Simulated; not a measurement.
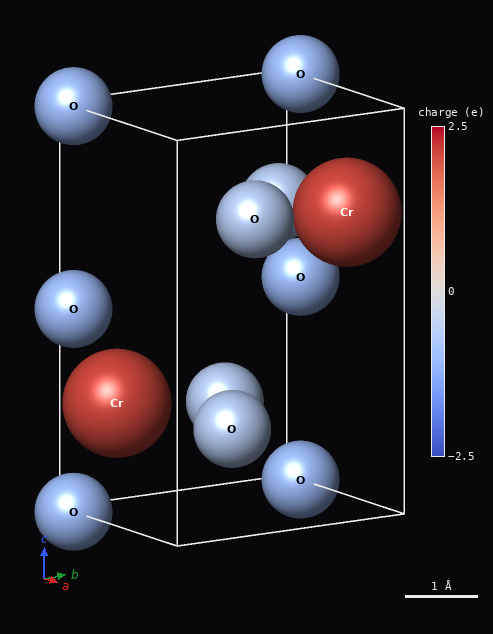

Crystal structure, spheres-only style, seen slightly off an axis. The wireframe shows the cell (the run's own, in a reduced setting). The atoms of this CrO3 cell are coloured by their Bader charge.

Theory: DFT, PAW plane waves, PBE. Numerical settings: plane-wave cutoff 420 eV, k-points about 0.25 Å⁻¹ apart, Fermi-Dirac smearing of 0.11 eV, no spin polarisation (a spin-restricted run, not always the ground state). The pressure of the cell is 14 GPa.

Summarise the charge transfer.

Answer. Most positive: Cr; most negative: O. Charges: about Cr +2.1 e; O -0.9 to -0.6 e.

The structure is a structure as deposited in the Crystallography Open Database; no relaxation was done. A calculation with the program used it as input.

At this level of theory the cell isn't at rest (compressed, at 14 GPa and force components up to 6.1 eV/Å), so its distances can differ from those at equilibrium, the more so the softer the solid.

Cost: the run behind this (8 atoms in its input) took 2 min of wall time on one thread (processor not recorded). The program was a development build.
